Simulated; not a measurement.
```
Mo S
1.0
     9.15403    0.00000    0.00000
    -4.57702    7.92762    0.00000
     0.00000    0.00000   10.82565
Mo S
18 24
Direct
  0.15663 0.50587 0.05627
  0.82330 0.83920 0.38960
  0.48997 0.17253 0.72293
  0.49413 0.65077 0.05627
  0.16080 0.98410 0.38960
  0.82747 0.31743 0.72293
  0.34923 0.84337 0.05627
  0.01590 0.17670 0.38960
  0.68257 0.51003 0.72293
  0.51003 0.82747 0.27707
  0.17670 0.16080 0.61040
  0.84337 0.49413 0.94373
  0.17253 0.68257 0.27707
  0.83920 0.01590 0.61040
  0.50587 0.34923 0.94373
  0.31743 0.48997 0.27707
  0.98410 0.82330 0.61040
  0.65077 0.15663 0.94373
  0.00000 0.00000 0.21711
  0.66667 0.33333 0.55044
  0.33333 0.66667 0.88378
  0.66667 0.33333 0.11622
  0.33333 0.66667 0.44956
  0.00000 0.00000 0.78289
  0.30173 0.34837 0.08517
  0.96840 0.68170 0.41850
  0.63507 0.01503 0.75183
  0.65163 0.95337 0.08517
  0.31830 0.28670 0.41850
  0.98497 0.62003 0.75183
  0.04663 0.69827 0.08517
  0.71330 0.03160 0.41850
  0.37997 0.36493 0.75183
  0.36493 0.98497 0.24817
  0.03160 0.31830 0.58150
  0.69827 0.65163 0.91483
  0.01503 0.37997 0.24817
  0.68170 0.71330 0.58150
  0.34837 0.04663 0.91483
  0.62003 0.63507 0.24817
  0.28670 0.96840 0.58150
  0.95337 0.30173 0.91483
```

Space group R-3; computed pressure about 2 GPa in this cell; computed without spin polarisation.

The calculation used an electronic-structure code, DFT, PAW plane waves, r2SCAN.

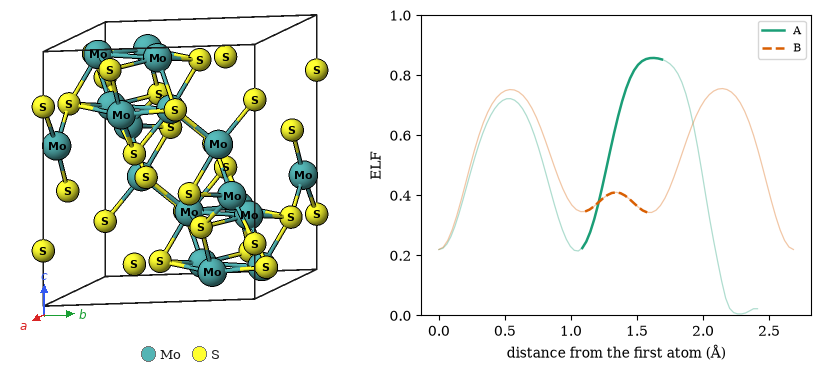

Mo₃S₄. ELF along straight lines between neighbouring atoms. Thin, pale parts lie inside the atomic spheres. The structure is drawn too.

In a PAW calculation such maps are meaningful between the atoms, not at the nuclei.

Q: Which curve belongs to which contact (Mo–Mo and Mo–S)? The first atom named is at distance zero.

A: Curve A: Mo–S (2.41 Å): the ELF peaks at about 0.85 in the valence shell of S, 0.8 Å from its nucleus, and is about 0.35 at the midpoint. Curve B: Mo–Mo (2.68 Å): the ELF is about 0.40 at the midpoint.

The run behind this (14 atoms in its input) took 3.6 min of wall time on one thread (processor not recorded). The program was a development build.
